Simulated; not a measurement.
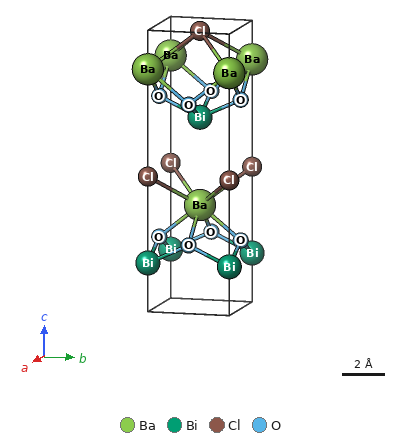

*The input geometry (ball-and-stick view of the cell 2 times as large as that of the calculation, set on its symmetry axes, seen slightly off an axis). An atom can appear more than once, as a periodic image.*

Near neighbours in the periodic cell (some may lie outside the picture): Ba has 4 Cl at 3.32 Å and 4 O at 2.62 Å; Bi has 4 O at 2.25 Å; Cl has 4 Ba at 3.32 Å; O has 2 Ba at 2.62 Å and 2 Bi at 2.25 Å.

# Geometry relaxation of BaBiClO2 (part 1 of 3)

System: BaBiClO2 (I4mm, 5 atoms in the cell).
Method: DFT PBE, scalar-relativistic, plane waves, PAW, no spin polarisation.

The structure derives from a Materials Project entry. It belongs to a series of runs on one base structure; here: elastic and piezoelectric constants, atoms relaxed.

**Log**
```
Engine: dft, aarch64-unknown-linux-gnu
Pseudopotentials: kind: paw
Pseudopotential: Ba, paw, valence charge 10, recommended cutoff 420 eV (normal), Ba.paw
Pseudopotential: Bi, paw, valence charge 15, recommended cutoff 420 eV (normal), Bi.paw
Pseudopotential: Cl, paw, valence charge 7, recommended cutoff 420 eV (normal), Cl.paw
Pseudopotential: O, paw, valence charge 6, recommended cutoff 420 eV (normal), O.paw
Functional definition: PBE
  parameter kappa = 0.804
  parameter beta = 0.06672455060314922
  exchange = pbe_x(kappa = kappa, mu = beta*pi^2/3)
  correlation = pbe_c(beta = beta)
Crystal: 5 atoms, lattice volume = 114.657 Å³
Basis set: ecut = 420 eV, 2251 PW (Γ), exchange–correlation on 108×108×108 points (8 copies of the dense FFT grid, shifted against one another)
Bands: 27, of which v1, the nominal top of the filled ones, is band 22 counted from 1 (21 counted from 0)
Symmetry: 8 space group operations
Space group: I4mm (ITA 107), of the structure as read, at distance tolerance 4.9e-5 Å
k-points: 102 of 1000 (time reversal used)
Non-local potential: Ba, projectors of the file, l = 0: 3, l = 1: 2, l = 2: 2, l = 3: 2
Non-local potential: Bi, projectors of the file, l = 0: 2, l = 1: 2, l = 2: 2, l = 3: 2
Non-local potential: Cl, projectors of the file, l = 0: 2, l = 1: 2, l = 2: 2
Non-local potential: O, projectors of the file, l = 0: 2, l = 1: 2, l = 2: 1
PAW form: soft (Blöchl's): semilocal exchange-correlation on the pseudo side does not see the compensation charge
PAW one-centre angular grid: Ba, 194 points (default); XC on 64 Gauss nodes
PAW one-centre angular grid: Bi, 590 points (default); XC on 64 Gauss nodes
PAW one-centre angular grid: Cl, 110 points (default); XC on 64 Gauss nodes
PAW one-centre angular grid: O, 110 points (default); XC on 64 Gauss nodes
Initial density: superposition of atomic densities (neutral atoms: chi_scale 0, normalization atom), corrected by the library's trained network
Initial wavefunctions: pseudopotential atomic-orbital guess
Functional: x = pbe(κ = 0.804, μ = 0.2195149727645171), c = pbe(β = 0.06672455060314922)
SCF iter   1: F=—  HF=-20565.198790 eV  |F-HF|=—  |Δ(HF+E_count)|=         —  Δρ=2.47e-3  dr2=6.33e-3  ethr=1.77e-3  ⟨swp⟩=4.5  Hψ=11704  notcnv=0  defer=287
preconditioner: auto → Resta (q_TF=auto, 2.326 Å⁻¹)  ε∞=3.2  [insulator: Δε(μ)=1.762 eV  Ē_g=15.253 eV  n_scr=24 (ndim 8)  ℏωp=22.5 eV  f_vac=0.030  ε∞_Penn≈3.2]
SCF iter   2: F=—  HF=-20565.198663 eV  |F-HF|=—  |Δ(HF+E_count)|=   1.27e-4  Δρ=1.48e-3  dr2=1.81e-3  ethr=1.44e-5  ⟨swp⟩=2.7  Hψ=5630  notcnv=0  defer=306
SCF iter   3: F=—  HF=-20565.198575 eV  |F-HF|=—  |Δ(HF+E_count)|=   8.80e-5  Δρ=6.30e-4  dr2=4.80e-4  ethr=4.11e-6  ⟨swp⟩=2.0  Hψ=3746  notcnv=0  defer=306
SCF iter   4: F=—  HF=-20565.198668 eV  |F-HF|=—  |Δ(HF+E_count)|=   9.31e-5  Δρ=2.21e-4  dr2=5.41e-5  ethr=1.09e-6  ⟨swp⟩=2.0  Hψ=3829  notcnv=0  defer=306
SCF iter   5: F=—  HF=-20565.198688 eV  |F-HF|=—  |Δ(HF+E_count)|=   1.94e-5  Δρ=6.80e-5  dr2=1.01e-5  ethr=1.23e-7  ⟨swp⟩=2.6  Hψ=4322  notcnv=0  defer=203
SCF iter   6: F=—  HF=-20565.198691 eV  |F-HF|=—  |Δ(HF+E_count)|=   3.64e-6  Δρ=1.67e-5  dr2=5.50e-7  ethr=2.29e-8  ⟨swp⟩=2.0  Hψ=3646  notcnv=0  defer=107
SCF iter   7: F=—  HF=-20565.198806 eV  |F-HF|=—  |Δ(HF+E_count)|=   1.14e-4  Δρ=4.74e-6  dr2=3.57e-8  ethr=1.25e-9  ⟨swp⟩=2.0  Hψ=4036  notcnv=0  defer=104
SCF iter   8: F=—  HF=-20565.198806 eV  |F-HF|=—  |Δ(HF+E_count)|=   4.26e-8  Δρ=1.25e-6  dr2=2.68e-9  ethr=8.11e-11  ⟨swp⟩=2.1  Hψ=4725  notcnv=0  defer=104
SCF iter   9: F=—  HF=-20565.198806 eV  |F-HF|=—  |Δ(HF+E_count)|=   1.43e-9  Δρ=2.60e-7  dr2=9.50e-11  ethr=6.09e-12  ⟨swp⟩=2.0  Hψ=4798  notcnv=0  defer=104
SCF iter  10: F=—  HF=-20565.198806 eV  |F-HF|=—  |Δ(HF+E_count)|=  1.60e-10  Δρ=5.66e-8  dr2=5.79e-12  ethr=2.16e-13 (applied; sched 1.00e-12)  ⟨swp⟩=2.0  Hψ=4764  notcnv=0  defer=104
SCF iter  11: F=—  HF=-20565.198806 eV  |F-HF|=—  |Δ(HF+E_count)|=  7.28e-12  Δρ=2.89e-8  dr2=1.10e-12  ethr=1.32e-14 (applied; sched 1.00e-12)  ⟨swp⟩=2.0  Hψ=4813  notcnv=0  defer=104
SCF iter  12: F=—  HF=-20565.198806 eV  |F-HF|=—  |Δ(HF+E_count)|=  3.64e-12  Δρ=1.99e-8  dr2=4.11e-13  ethr=2.49e-15 (applied; sched 1.00e-12)  ⟨swp⟩=2.0  Hψ=4642  notcnv=0  defer=104
SCF iter  13: F=-20565.198806 eV  HF=-20565.198806 eV  |F-HF|=3.64e-12  |Δ(HF+E_count)|=  3.64e-12  Δρ=7.23e-9  dr2=7.45e-14  ethr=1.00e-12  ⟨swp⟩=10.0  Hψ=18496  notcnv=0
SCF 1 converged in 13 iterations: F = -20565.198806 eV  dr2 = 7.45e-14
  greatest PAW one-centre occupation: 0.992 electrons in one spin orbital (limit 2), on the Bi atom at site 1 (counted from 0), in its partial waves of l = 2
relax step   1: F+E_penalty+E_count = -20565.19880568 eV  Δ(F+E_penalty+E_count) = +0.000e0 eV  max|allowed force component| = 2.229e-3 eV/Å  Δτ_max = 0.0000 Å  (13 SCF iters, accepted)
Initial density: handed on by an earlier stage of this run
Initial wavefunctions: pseudopotential atomic-orbital guess (no wavefunctions were taken with the density)
iter 1 solved again at ethr=1.90e-6 eV; its pass at ethr=3.10e-3 eV (dr2=8.37e-4 eV) is discarded
SCF iter   1: F=—  HF=-20565.198844 eV  |F-HF|=—  |Δ(HF+E_count)|=         —  Δρ=4.46e-4  dr2=4.43e-4  ethr=1.90e-6  ⟨swp⟩=2.6  Hψ=17782  notcnv=0  defer=306
preconditioner: auto → Resta (q_TF=auto, 2.326 Å⁻¹)  ε∞=3.2  [insulator: Δε(μ)=1.681 eV  Ē_g=15.247 eV  n_scr=24 (ndim 8)  ℏωp=22.5 eV  f_vac=0.028  ε∞_Penn≈3.2]
SCF iter   2: F=—  HF=-20565.198715 eV  |F-HF|=—  |Δ(HF+E_count)|=   1.29e-4  Δρ=2.12e-4  dr2=6.91e-5  ethr=1.01e-6  ⟨swp⟩=2.0  Hψ=3951  notcnv=0  defer=302
SCF iter   3: F=—  HF=-20565.198697 eV  |F-HF|=—  |Δ(HF+E_count)|=   1.76e-5  Δρ=1.40e-4  dr2=2.67e-5  ethr=1.57e-7  ⟨swp⟩=2.0  Hψ=4284  notcnv=0  defer=224
SCF iter   4: F=—  HF=-20565.198690 eV  |F-HF|=—  |Δ(HF+E_count)|=   7.25e-6  Δρ=2.75e-5  dr2=8.62e-7  ethr=6.08e-8  ⟨swp⟩=2.0  Hψ=3544  notcnv=0  defer=135
SCF iter   5: F=—  HF=-20565.198806 eV  |F-HF|=—  |Δ(HF+E_count)|=   1.16e-4  Δρ=4.28e-6  dr2=2.11e-8  ethr=1.96e-9  ⟨swp⟩=2.1  Hψ=3958  notcnv=0  defer=105
SCF iter   6: F=—  HF=-20565.198806 eV  |F-HF|=—  |Δ(HF+E_count)|=   1.32e-8  Δρ=1.22e-6  dr2=1.75e-9  ethr=4.80e-11  ⟨swp⟩=2.0  Hψ=4004  notcnv=0  defer=105
SCF iter   7: F=—  HF=-20565.198806 eV  |F-HF|=—  |Δ(HF+E_count)|=   2.11e-9  Δρ=2.46e-7  dr2=9.16e-11  ethr=3.98e-12  ⟨swp⟩=2.0  Hψ=4250  notcnv=0  defer=105
SCF iter   8: F=—  HF=-20565.198806 eV  |F-HF|=—  |Δ(HF+E_count)|=  9.82e-11  Δρ=7.38e-8  dr2=7.70e-12  ethr=2.08e-13 (applied; sched 1.00e-12)  ⟨swp⟩=2.0  Hψ=4206  notcnv=0  defer=105
SCF iter   9: F=—  HF=-20565.198806 eV  |F-HF|=—  |Δ(HF+E_count)|=  1.82e-11  Δρ=1.64e-8  dr2=4.84e-13  ethr=1.75e-14 (applied; sched 1.00e-12)  ⟨swp⟩=2.0  Hψ=4256  notcnv=0  defer=105
SCF iter  10: F=-20565.198806 eV  HF=-20565.198806 eV  |F-HF|=3.64e-12  |Δ(HF+E_count)|=  1.46e-11  Δρ=5.71e-9  dr2=4.70e-14  ethr=1.00e-12  ⟨swp⟩=5.0  Hψ=11693  notcnv=0
SCF 2 converged in 10 iterations: F = -20565.198806 eV  dr2 = 4.70e-14
relax step   2: F+E_penalty+E_count = -20565.19880575 eV  Δ(F+E_penalty+E_count) = -7.051e-8 eV  max|allowed force component| = 2.807e-3 eV/Å  Δτ_max = 0.0005 Å  (10 SCF iters, accepted)
[... from here on the SCF iterations and repeated set-up lines of each step are left out, up to the last step ...]
SCF 3 converged in 8 iterations: F = -20565.198806 eV  dr2 = 3.03e-14
relax step   3: F+E_penalty+E_count = -20565.19880646 eV  Δ(F+E_penalty+E_count) = -7.098e-7 eV  max|allowed force component| = 1.344e-3 eV/Å  Δτ_max = 0.0004 Å  (8 SCF iters, accepted)
SCF 4 converged in 7 iterations: F = -20565.198807 eV  dr2 = 8.06e-14
relax step   4: F+E_penalty+E_count = -20565.19880651 eV  Δ(F+E_penalty+E_count) = -5.506e-8 eV  max|allowed force component| = 7.138e-4 eV/Å  Δτ_max = 0.0002 Å  (7 SCF iters, accepted)
SCF 5 converged in 7 iterations: F = -20565.198807 eV  dr2 = 1.11e-14
relax step   5: F+E_penalty+E_count = -20565.19880654 eV  Δ(F+E_penalty+E_count) = -3.235e-8 eV  max|allowed force component| = 1.096e-6 eV/Å  Δτ_max = 0.0001 Å  (7 SCF iters, accepted)
SCF 6 converged in 10 iterations: F = -20565.198807 eV  dr2 = 5.34e-15
SCF 7 converged in 13 iterations: F = -20565.198656 eV  dr2 = 3.02e-14
relax step   1: F+E_penalty+E_count = -20565.19865596 eV  Δ(F+E_penalty+E_count) = +0.000e0 eV  max|allowed force component| = 2.876e-2 eV/Å  Δτ_max = 0.0000 Å  (13 SCF iters, accepted)
SCF 8 converged in 11 iterations: F = -20565.198634 eV  dr2 = 1.12e-14
relax step   2: F+E_penalty+E_count = -20565.19863400 eV  Δ(F+E_penalty+E_count) = +2.196e-5 eV  max|allowed force component| = 3.882e-2 eV/Å  Δτ_max = 0.0043 Å  (11 SCF iters, rejected (line search))
SCF 9 converged in 11 iterations: F = -20565.198724 eV  dr2 = 3.06e-14
relax step   3: F+E_penalty+E_count = -20565.19872425 eV  Δ(F+E_penalty+E_count) = -6.829e-5 eV  max|allowed force component| = 5.163e-3 eV/Å  Δτ_max = 0.0021 Å  (11 SCF iters, accepted)
SCF 10 converged in 9 iterations: F = -20565.198730 eV  dr2 = 4.91e-14
relax step   4: F+E_penalty+E_count = -20565.19872962 eV  Δ(F+E_penalty+E_count) = -5.376e-6 eV  max|allowed force component| = 3.577e-3 eV/Å  Δτ_max = 0.0008 Å  (9 SCF iters, accepted)
SCF 11 converged in 9 iterations: F = -20565.198731 eV  dr2 = 9.91e-14
relax step   5: F+E_penalty+E_count = -20565.19873144 eV  Δ(F+E_penalty+E_count) = -1.818e-6 eV  max|allowed force component| = 2.876e-3 eV/Å  Δτ_max = 0.0012 Å  (9 SCF iters, accepted)
SCF 12 converged in 8 iterations: F = -20565.198732 eV  dr2 = 6.43e-14
relax step   6: F+E_penalty+E_count = -20565.19873178 eV  Δ(F+E_penalty+E_count) = -3.429e-7 eV  max|allowed force component| = 3.496e-5 eV/Å  Δτ_max = 0.0001 Å  (8 SCF iters, accepted)
SCF 13 converged in 5 iterations: F = -20565.198732 eV  dr2 = 9.12e-14
SCF 14 converged in 12 iterations: F = -20565.198583 eV  dr2 = 2.37e-14
relax step   1: F+E_penalty+E_count = -20565.19858255 eV  Δ(F+E_penalty+E_count) = +0.000e0 eV  max|allowed force component| = 2.825e-2 eV/Å  Δτ_max = 0.0000 Å  (12 SCF iters, accepted)
SCF 15 converged in 11 iterations: F = -20565.198558 eV  dr2 = 1.82e-14
relax step   2: F+E_penalty+E_count = -20565.19855774 eV  Δ(F+E_penalty+E_count) = +2.481e-5 eV  max|allowed force component| = 3.910e-2 eV/Å  Δτ_max = 0.0044 Å  (11 SCF iters, rejected (line search))
SCF 16 converged in 11 iterations: F = -20565.198650 eV  dr2 = 2.64e-14
relax step   3: F+E_penalty+E_count = -20565.19865036 eV  Δ(F+E_penalty+E_count) = -6.781e-5 eV  max|allowed force component| = 5.018e-3 eV/Å  Δτ_max = 0.0022 Å  (11 SCF iters, accepted)
SCF 17 converged in 9 iterations: F = -20565.198655 eV  dr2 = 2.86e-14
relax step   4: F+E_penalty+E_count = -20565.19865493 eV  Δ(F+E_penalty+E_count) = -4.575e-6 eV  max|allowed force component| = 3.527e-3 eV/Å  Δτ_max = 0.0007 Å  (9 SCF iters, accepted)
SCF 18 converged in 10 iterations: F = -20565.198657 eV  dr2 = 1.07e-14
relax step   5: F+E_penalty+E_count = -20565.19865660 eV  Δ(F+E_penalty+E_count) = -1.666e-6 eV  max|allowed force component| = 2.964e-3 eV/Å  Δτ_max = 0.0013 Å  (10 SCF iters, accepted)
SCF 19 converged in 8 iterations: F = -20565.198657 eV  dr2 = 9.07e-14
relax step   6: F+E_penalty+E_count = -20565.19865701 eV  Δ(F+E_penalty+E_count) = -4.108e-7 eV  max|allowed force component| = 5.909e-5 eV/Å  Δτ_max = 0.0002 Å  (8 SCF iters, accepted)
SCF 20 converged in 6 iterations: F = -20565.198657 eV  dr2 = 7.44e-14
relax step   7: F+E_penalty+E_count = -20565.19865701 eV  Δ(F+E_penalty+E_count) = -3.456e-10 eV  max|allowed force component| = 1.442e-5 eV/Å  Δτ_max = 0.0000 Å  (6 SCF iters, accepted)
SCF 21 converged in 6 iterations: F = -20565.198657 eV  dr2 = 8.10e-14
SCF 22 converged in 11 iterations: F = -20565.198735 eV  dr2 = 9.59e-14
relax step   1: F+E_penalty+E_count = -20565.19873470 eV  Δ(F+E_penalty+E_count) = +0.000e0 eV  max|allowed force component| = 2.692e-2 eV/Å  Δτ_max = 0.0000 Å  (11 SCF iters, accepted)
SCF 23 converged in 10 iterations: F = -20565.198613 eV  dr2 = 4.13e-14
relax step   2: F+E_penalty+E_count = -20565.19861325 eV  Δ(F+E_penalty+E_count) = +1.215e-4 eV  max|allowed force component| = 5.501e-2 eV/Å  Δτ_max = 0.0062 Å  (10 SCF iters, rejected (line search))
SCF 24 converged in 10 iterations: F = -20565.198795 eV  dr2 = 1.73e-14
relax step   3: F+E_penalty+E_count = -20565.19879455 eV  Δ(F+E_penalty+E_count) = -5.985e-5 eV  max|allowed force component| = 4.207e-3 eV/Å  Δτ_max = 0.0022 Å  (10 SCF iters, accepted)
SCF 25 converged in 8 iterations: F = -20565.198799 eV  dr2 = 6.52e-14
relax step   4: F+E_penalty+E_count = -20565.19879882 eV  Δ(F+E_penalty+E_count) = -4.268e-6 eV  max|allowed force component| = 2.808e-3 eV/Å  Δτ_max = 0.0011 Å  (8 SCF iters, accepted)
SCF 26 converged in 8 iterations: F = -20565.198800 eV  dr2 = 6.03e-14
relax step   5: F+E_penalty+E_count = -20565.19879987 eV  Δ(F+E_penalty+E_count) = -1.050e-6 eV  max|allowed force component| = 3.702e-3 eV/Å  Δτ_max = 0.0008 Å  (8 SCF iters, accepted)
SCF 27 converged in 8 iterations: F = -20565.198801 eV  dr2 = 8.86e-15
relax step   6: F+E_penalty+E_count = -20565.19880060 eV  Δ(F+E_penalty+E_count) = -7.267e-7 eV  max|allowed force component| = 3.219e-5 eV/Å  Δτ_max = 0.0002 Å  (8 SCF iters, accepted)
SCF 28 converged in 7 iterations: F = -20565.198801 eV  dr2 = 6.31e-14
SCF 29 converged in 11 iterations: F = -20565.198710 eV  dr2 = 2.88e-14
relax step   1: F+E_penalty+E_count = -20565.19871008 eV  Δ(F+E_penalty+E_count) = +0.000e0 eV  max|allowed force component| = 2.699e-2 eV/Å  Δτ_max = 0.0000 Å  (11 SCF iters, accepted)
SCF 30 converged in 10 iterations: F = -20565.198584 eV  dr2 = 2.65e-14
relax step   2: F+E_penalty+E_count = -20565.19858361 eV  Δ(F+E_penalty+E_count) = +1.265e-4 eV  max|allowed force component| = 5.617e-2 eV/Å  Δτ_max = 0.0063 Å  (10 SCF iters, rejected (line search))
SCF 31 converged in 10 iterations: F = -20565.198770 eV  dr2 = 1.18e-14
relax step   3: F+E_penalty+E_count = -20565.19877027 eV  Δ(F+E_penalty+E_count) = -6.019e-5 eV  max|allowed force component| = 4.248e-3 eV/Å  Δτ_max = 0.0022 Å  (10 SCF iters, accepted)
SCF 32 converged in 8 iterations: F = -20565.198775 eV  dr2 = 5.33e-14
relax step   4: F+E_penalty+E_count = -20565.19877466 eV  Δ(F+E_penalty+E_count) = -4.395e-6 eV  max|allowed force component| = 2.839e-3 eV/Å  Δτ_max = 0.0011 Å  (8 SCF iters, accepted)
SCF 33 converged in 8 iterations: F = -20565.198775 eV  dr2 = 6.87e-14
relax step   5: F+E_penalty+E_count = -20565.19877549 eV  Δ(F+E_penalty+E_count) = -8.278e-7 eV  max|allowed force component| = 4.331e-3 eV/Å  Δτ_max = 0.0008 Å  (8 SCF iters, accepted)
SCF 34 converged in 8 iterations: F = -20565.198776 eV  dr2 = 1.65e-14
relax step   6: F+E_penalty+E_count = -20565.19877649 eV  Δ(F+E_penalty+E_count) = -9.930e-7 eV  max|allowed force component| = 4.420e-5 eV/Å  Δτ_max = 0.0002 Å  (8 SCF iters, accepted)
SCF 35 converged in 7 iterations: F = -20565.198776 eV  dr2 = 4.62e-14
SCF 36 converged in 11 iterations: F = -20565.198785 eV  dr2 = 9.11e-14
```

Run time: the PBE elastic-constant run behind this (5 atoms in its input) took 9.3 min of wall time on 8 threads of Arm Neoverse V1, with a peak memory of 1.6 GiB. Launch command: `dft run input.yaml --threads 8 --pin off --max-ram 15360MiB --backend cpu --events-out ev --progress --plain --runs-dir out`. The host was shared, and the program was a development build.
